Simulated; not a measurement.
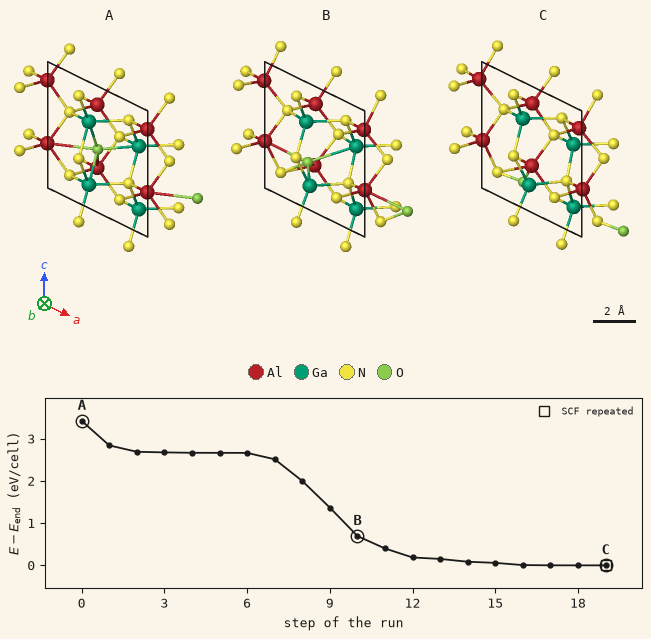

Frames of a relaxation of a defect cell of composition Al$_{4}$Ga$_{4}$N$_{8}$O, marked on the history of the run. The picture is a ball-and-stick view of the cell of the calculation (origin shifted), seen along the b axis.

Case: O interstitial, charge +0, atoms relaxed.

Theory: DFT PBE, scalar-relativistic, plane waves, PAW. Settings: plane-wave cutoff 420 eV; k-point mesh 2 × 2 × 2; occupations gaussian; smearing width 0.02 eV; mesh shifted by (0.5, 0.5, 0.5); no spin polarisation; atoms relaxed in a fixed cell; force threshold 0.02 eV/Å; at most 60 steps.

### Describe the path.

The atom that moves furthest is the O atom (1.74 Å along [−1 0 −3]). By element the largest moves are O 1.74 Å, Ga 0.52 Å, N 0.44 Å, Al 0.18 Å. The cell doesn't change. Near-neighbour distances that change, for instance: Ga–O 2.141 → 3.817 Å, Ga–O 2.005 → 3.086 Å, Ga–N 1.983 → 2.910 Å, N–O 2.063 → 1.473 Å. Near contacts open, among them: Ga–N (1.98 → 2.91 Å), Ga–O (2.01 → 3.09 Å), Ga–O (2.14 → 3.82 Å). Bond angles that change, for instance: N–Ga–O 173.2° → 98.9°, N–Ga–O 76.8° → 113.7°, N–Al–N 107.5° → 90.9°. After 18 accepted moves (19 points after the start) the energy has fallen by 3.424 eV per cell of the calculation. The largest force component goes from 2.1 to 0.014 eV/Å. 1 step only repeated the SCF at the same geometry. From step 0 to 10: the O atom moves most (0.79 Å), energy −2.729 eV per cell of the calculation. From step 10 to 19: the O atom moves most (1.00 Å), energy −0.695 eV per cell of the calculation.

Limits of the set-up: the periodic images lie only 6.0 Å apart, so the values are limited by the cell's size.

Run time: a run of the PBE relaxation behind this (17 atoms in its input) took 14 s of wall time on 4 threads of AMD EPYC 9R45 (Zen 5), with a peak memory of 0.63 GiB. The command was `dft run input.yaml --threads 4 --pin off --max-ram 10240MiB --backend cpu --events-out ev --progress --plain --runs-dir out`. The host was shared, and the program was a development build.
